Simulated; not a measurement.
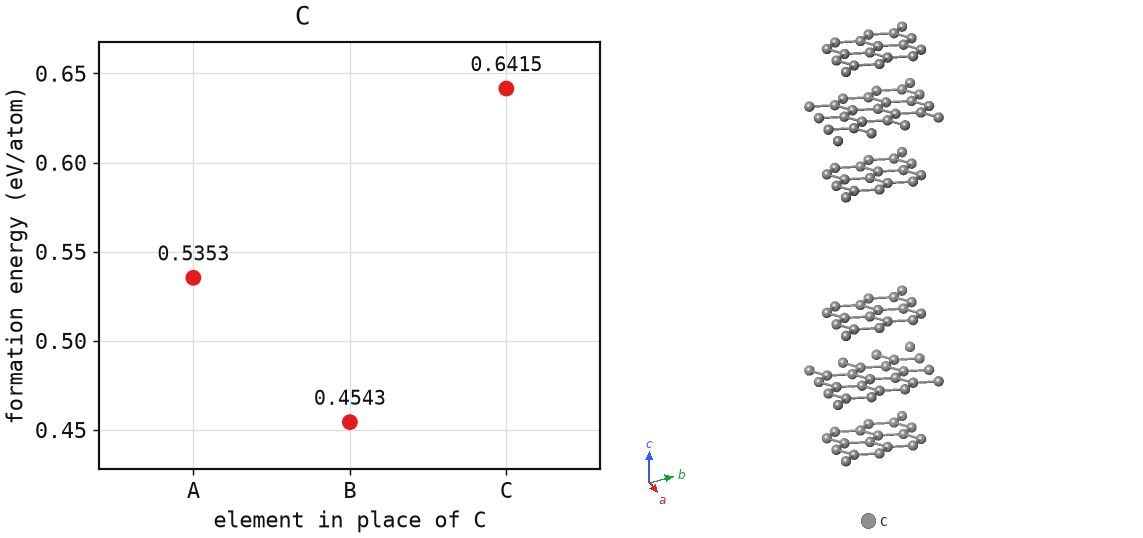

The picture above shows the formation energies of the crystals made by putting other elements on the sites of C for C, space group P6_3/mmc (No. 194). The labels are replaced by letters. In alphabetical order the cases are: Ge; Si; Sn. The slab (repeated in the plane, vacuum cut away) is drawn beside the plot.

The given structure:
```xyz
12
Lattice="2.4559 0.0000 0.0000 -1.2279 2.1268 0.0000 0.0000 0.0000 29.6702" Properties=species:S:1:pos:R:3 pbc="T T T"
C     1.2280    0.7089   29.5782
C     1.2280    0.7089   14.7431
C     1.2280    0.7089   21.7928
C     1.2280    0.7089    6.9577
C     0.0000    0.0000   18.2679
C     0.0000    1.4179    6.9577
C     0.0000    0.0000    3.4328
C     1.2280    0.7089   18.2679
C     0.0000    1.4179   21.7928
C     0.0000    1.4179    3.4328
C     0.0000    1.4179   14.7431
C     0.0000    1.4179   29.5782
```

Computed with an electronic-structure code: elements put in turn on all sites of one element of the given relaxed cell, each crystal relaxed again keeping its symmetry; energy over elements is per atom, over the elements' standard states; plane waves with PAW datasets, Γ-centred k mesh; energies extrapolated to zero smearing. Level: r2SCAN, no spin polarisation.

- wave cutoff: 500 eV

### Which letter stands for which element in place of C?

A: Ge (0.5353 eV/atom); B: Sn (0.4543 eV/atom); C: Si (0.6415 eV/atom).

Time and hardware: 4 timed runs behind this (r2SCAN cell relaxation; inputs of 12 atoms) took 4 to 12 min of wall time each, on 2 threads of Arm Neoverse V1 or Intel Xeon Platinum 8488C (Sapphire Rapids). Launch command: `dft run input.yaml --threads 2 --pin off --max-ram 5120MiB --backend cpu --events-out ev --progress --plain --runs-dir out`. The hosts were shared, and the program was a development build.
